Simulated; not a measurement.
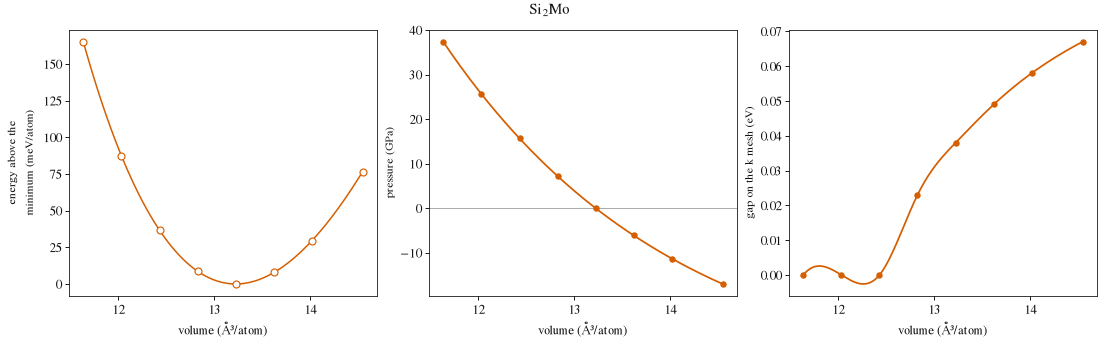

Plotted: energy above the minimum, pressure and gap on the k mesh against volume for Si₂Mo, space group P6_222 (No. 180).

Cell as given: a = 4.574 Å, b = 4.574 Å, c = 6.567 Å, α = 90.00°, β = 90.00°, γ = 120.00°; 9 atoms.

Computed with an electronic-structure code: third-order Birch-Murnaghan fit to density functional energies at scaled volumes of the given relaxed cell, shape and atoms relaxed at each volume (as far as symmetry leaves them free); energies count from the fitted minimum; plane waves with PAW datasets, Γ-centred k mesh. Level: PBEsol, no spin polarisation.

| setting | value |
| --- | --- |
| wave cutoff | 420 eV |
| k mesh | 12×12×6 |
| occupations | Gaussian |
| smearing width | 0.1 eV |

The numbers behind the figure:

```json
{"volume (Å³/atom)": "11.635", "energy above the minimum (meV/atom)": "165.0", "pressure (GPa)": "37.35", "gap on the k mesh (eV)": "0.000"}
{"volume (Å³/atom)": "12.032", "energy above the minimum (meV/atom)": "87.4", "pressure (GPa)": "25.63", "gap on the k mesh (eV)": "0.000"}
{"volume (Å³/atom)": "12.429", "energy above the minimum (meV/atom)": "36.7", "pressure (GPa)": "15.67", "gap on the k mesh (eV)": "0.000"}
{"volume (Å³/atom)": "12.825", "energy above the minimum (meV/atom)": "8.6", "pressure (GPa)": "7.20", "gap on the k mesh (eV)": "0.023"}
{"volume (Å³/atom)": "13.222", "energy above the minimum (meV/atom)": "0.0", "pressure (GPa)": "-0.01", "gap on the k mesh (eV)": "0.038"}
{"volume (Å³/atom)": "13.619", "energy above the minimum (meV/atom)": "7.8", "pressure (GPa)": "-6.13", "gap on the k mesh (eV)": "0.049"}
{"volume (Å³/atom)": "14.015", "energy above the minimum (meV/atom)": "29.5", "pressure (GPa)": "-11.31", "gap on the k mesh (eV)": "0.058"}
{"volume (Å³/atom)": "14.544", "energy above the minimum (meV/atom)": "76.6", "pressure (GPa)": "-17.01", "gap on the k mesh (eV)": "0.067"}
```

Limits of the calculation: a crossing between the sampled k points may be missed; the gap is small or closes, and spin-orbit coupling could change it.

Wall times with 9 atoms in the input, where recorded: PBEsol fixed-volume relaxation (7 runs), 36 to 42 s each; PBEsol cell relaxation, 66 s. They ran on 2 threads of Intel Xeon Platinum 8375C (Ice Lake). Launch command: `dft run input.yaml --threads 2 --pin off --max-ram 5120MiB --backend cpu --events-out ev --progress --plain --runs-dir out`. This isn't a like-for-like benchmark. The hosts were shared, so the times are rough. The program was a development build.
